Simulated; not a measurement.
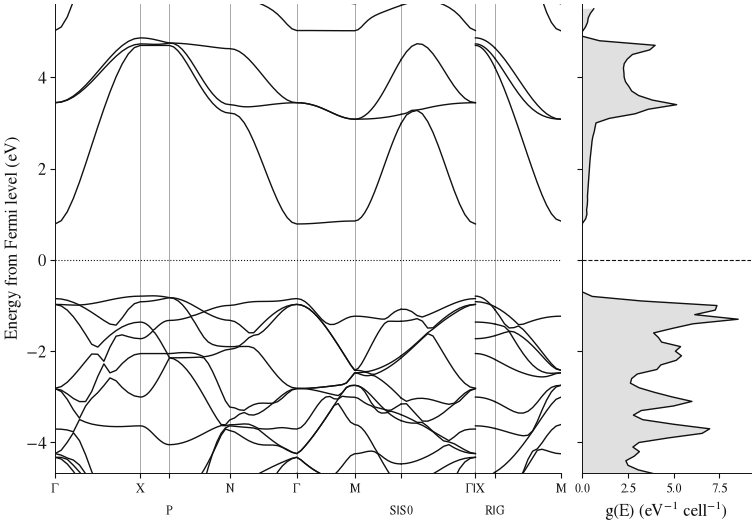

Band structure and density of states. Energies are counted from the Fermi level.

Which system does the plot belong to?
A. HfSi₂, space group Cmcm, 6 atoms in the cell; PBE
B. Li₃TaO₄, space group I4/mmm (No. 139), 8 atoms in the cell; PBEsol
C. Al₅Cu₄, space group P1 (No. 1), 18 atoms in the cell; r2SCAN

B. A semiconductor. The gap along this path is 1.57 eV and indirect, from the valence-band top between X and P to the conduction-band bottom at Γ; the smallest direct gap is 1.64 eV, at Γ. The top valence band spans 0.6 eV and the lowest conduction band 3.9 eV. The direct gaps are 5.53 eV at P, 5.49 eV at X and 1.64 eV at Γ. A body-centred tetragonal lattice: the path Γ–X–P–N–Γ–M–S|S0–Γ|X–R|G–M runs through the special points of its Brillouin zone.

Method: DFT PBEsol, scalar-relativistic, plane waves, PAW, no spin polarisation, 10×10×10 k mesh, 420 eV cutoff.

Spin-orbit coupling is left out, which matters for Ta.

Cost: 3 timed runs behind this (inputs of 6 to 18 atoms) took 42 s to 3 min of wall time each, on 1 to 4 threads of Intel Xeon 6975P-C (Granite Rapids) or Intel Xeon Platinum 8488C (Sapphire Rapids). The hosts were shared with other jobs. The program was a development build.
